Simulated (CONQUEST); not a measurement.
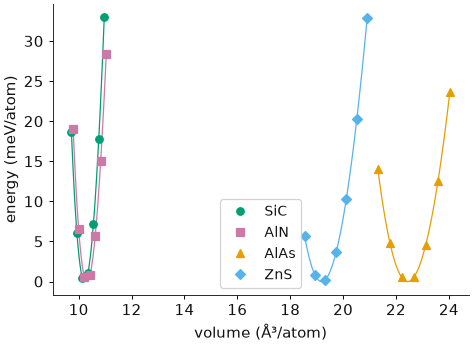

Plotted: energy against volume, with one curve for each compound, for AlAs, AlN, SiC and ZnS (all in space group F-43m (No. 216)).

Calculation (CONQUEST 1.3): DFT in numerical atomic orbitals with pseudopotentials, no spin polarisation; energies at scaled volumes of the given cell, shape and fractions fixed, counted from the fit's minimum, third-order Birch-Murnaghan fit. Level: LDA.

- occupations: Fermi–Dirac
- smearing width: 0.05 eV
- potentials: PseudoDojo NC LDA

Settings that differ: SiC: k mesh 9×9×6; AlN: k mesh 9×9×6; AlAs: k mesh 7×7×5; ZnS: k mesh 7×7×5.

Order the curves by fitted equilibrium volume, smallest first.

Answer. SiC 10.222, AlN 10.312, ZnS 19.188, AlAs 22.441 Å³/atom.

Order the curves by fitted bulk modulus, smallest first.

Answer. AlAs 73.8, ZnS 79.5, AlN 206.4, SiC 224.3 GPa.

Time and hardware: 4 timed runs behind this (LDA equation of state) took 4.3 to 19 min of wall time each, on one thread of various Intel Xeon processors. The hosts were shared with other jobs.
